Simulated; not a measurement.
Consider Ga14SiAs16 (cell with a defect).

```yaml
crystal:
  lattice:
    - [-5.74538, -5.74538, 5.74538]
    - [5.74538, -5.74538, -5.74538]
    - [5.74538, 5.74538, 5.74538]
  atoms:
    - { symbol: Ga, position: [0.00644, 0.49860, 0.49550] }
    - { symbol: Ga, position: [0.50204, 0.25724, 0.25034] }
    - { symbol: Ga, position: [0.25370, 0.25449, 0.50216] }
    - { symbol: Ga, position: [0.00043, 0.24982, 0.75525] }
    - { symbol: Ga, position: [0.75405, 0.50281, 0.75129] }
    - { symbol: Ga, position: [0.50114, 0.50284, 0.01232] }
    - { symbol: Si, position: [0.00595, 0.75381, 0.25035] }
    - { symbol: Ga, position: [0.74733, 0.99730, 0.25056] }
    - { symbol: Ga, position: [0.48904, 0.99269, 0.49343] }
    - { symbol: Ga, position: [0.25331, 0.00197, 0.74968] }
    - { symbol: Ga, position: [0.00194, 0.00308, 0.99852] }
    - { symbol: Ga, position: [0.76166, 0.25347, 0.00535] }
    - { symbol: Ga, position: [0.73918, 0.74097, 0.48854] }
    - { symbol: Ga, position: [0.49582, 0.74528, 0.74583] }
    - { symbol: Ga, position: [0.24608, 0.74957, 0.00735] }
    - { symbol: As, position: [0.23737, 0.72851, 0.25030] }
    - { symbol: As, position: [0.99946, 0.74979, 0.49171] }
    - { symbol: As, position: [0.47646, 0.49656, 0.25039] }
    - { symbol: As, position: [0.25171, 0.49789, 0.48476] }
    - { symbol: As, position: [0.00263, 0.50058, 0.74863] }
    - { symbol: As, position: [0.75046, 0.75097, 0.74779] }
    - { symbol: As, position: [0.49583, 0.74776, 0.00096] }
    - { symbol: As, position: [0.00018, 0.99573, 0.25028] }
    - { symbol: As, position: [0.75169, 0.24971, 0.25044] }
    - { symbol: As, position: [0.50172, 0.25047, 0.50054] }
    - { symbol: As, position: [0.25317, 0.25357, 0.75313] }
    - { symbol: As, position: [0.01813, 0.26444, 0.01677] }
    - { symbol: As, position: [0.75816, 0.50844, 0.00909] }
    - { symbol: As, position: [0.74520, 0.99733, 0.50005] }
    - { symbol: As, position: [0.50455, 0.00247, 0.75219] }
    - { symbol: As, position: [0.25150, 0.00024, 0.00023] }
```

Spin-polarised.

Method: DFT PBE, scalar-relativistic, plane waves, PAW.

What will maps of the valence pseudo-density and electron localisation function show?

Si–As (2.43 Å): ρ is about 0.55 e/Å³ halfway; the ELF peaks at about 0.90 between the atoms.
Ga–As (2.50 Å): ρ is about 0.45 e/Å³ halfway; the ELF peaks at about 0.75 in the valence shell of As, 1.1 Å from its nucleus, and is about 0.70 at the midpoint.
Ga–As (2.54 Å): ρ at the midpoint is about 0.43 e/Å³; the ELF peaks at about 0.80 between the atoms.

Does the calculation give a band gap?

It has no gap at the Fermi level at this level of theory.

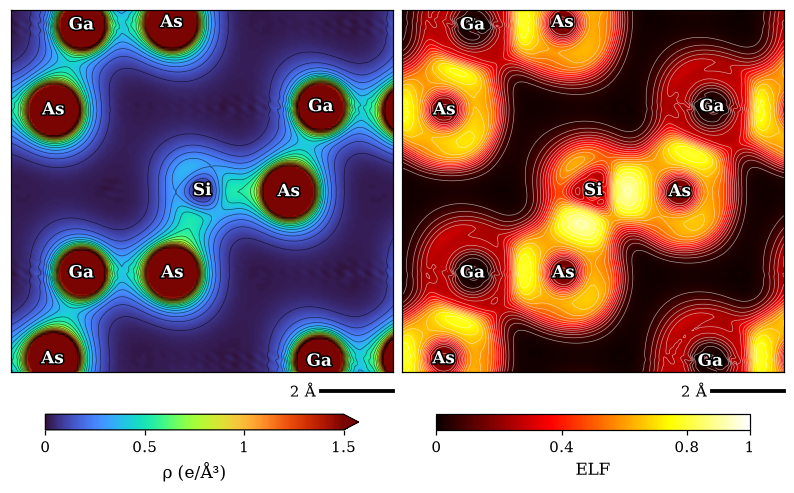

Computed valence pseudo-density and electron localisation function on the (101̄) plane of the calculation cell, in this order. 

Core electrons are frozen (PAW), and the valence fields are smoothed inside the atomic spheres.

The PBE relaxation behind this (31 atoms in its input) took 6.3 min of wall time on 8 threads of Intel Xeon at 2.5 GHz (Skylake/Cascade Lake), with a peak memory of 6.5 GiB. Launch command: `dft run input.yaml --threads 8 --pin off --max-ram 22528MiB --backend cpu --events-out ev --progress --plain --runs-dir out`. The host was shared, so the time is rough. The program was a development build.
